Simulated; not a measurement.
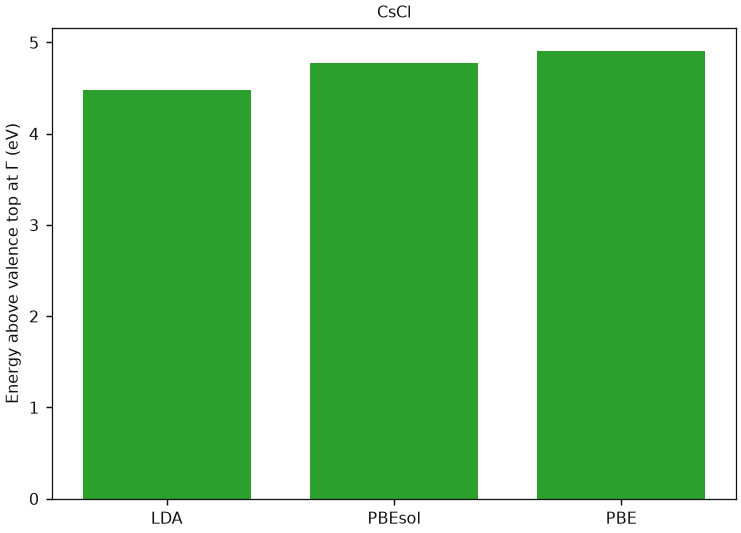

Lowest conduction level at Γ, counted from the valence-band top at X, by several methods on one cell of rocksalt CsCl, space group Fm-3m (No. 225), 2 atoms in the primitive cell; cubic a = 7.020 Å. All runs are without spin-orbit coupling and carry no moments.

```
method      program  Γ (eV)
   LDA  LAPW    4.48
PBEsol  LAPW    4.77
   PBE  LAPW    4.91
```

One method is left out: r2SCAN. Predict its row. It was run as: r2SCAN, all-electron LAPW, 6×6×6 k mesh, Fermi-Dirac smearing of 0.02 eV.

Answer. A meta-GGA of this kind opens the gap over the LDA and GGA values shown, the highest of which is 4.91 eV (PBE) at Γ. r2SCAN gives 5.47 eV at Γ, which is +0.56 eV from PBE at Γ.

How do the methods rank at Γ?

Answer. From low to high: LDA 4.48, PBEsol 4.77, PBE 4.91, r2SCAN 5.47 eV.

Settings. LDA: all-electron LAPW, 6×6×6 k mesh, Fermi-Dirac smearing of 0.02 eV. PBEsol: all-electron LAPW, 6×6×6 k mesh, Fermi-Dirac smearing of 0.02 eV. PBE: all-electron LAPW, 6×6×6 k mesh, Fermi-Dirac smearing of 0.02 eV.

Spin-orbit coupling is left out, which matters for Cs. LDA, GGA and most meta-GGA functionals understate gaps. The usual form of CsCl is CsCl-type.

Cost: 4 timed runs behind this (inputs of 2 atoms) took 5.9 to 9.6 s of wall time each, on one thread of Arm Neoverse V1 (where recorded). Launch command of the longest: `dft run input.yaml --threads 1 --pin off --max-ram 2048MiB --backend cpu --events-out ev --progress --plain --runs-dir out`. Some hosts were shared, so the times are rough. The program was a development build.
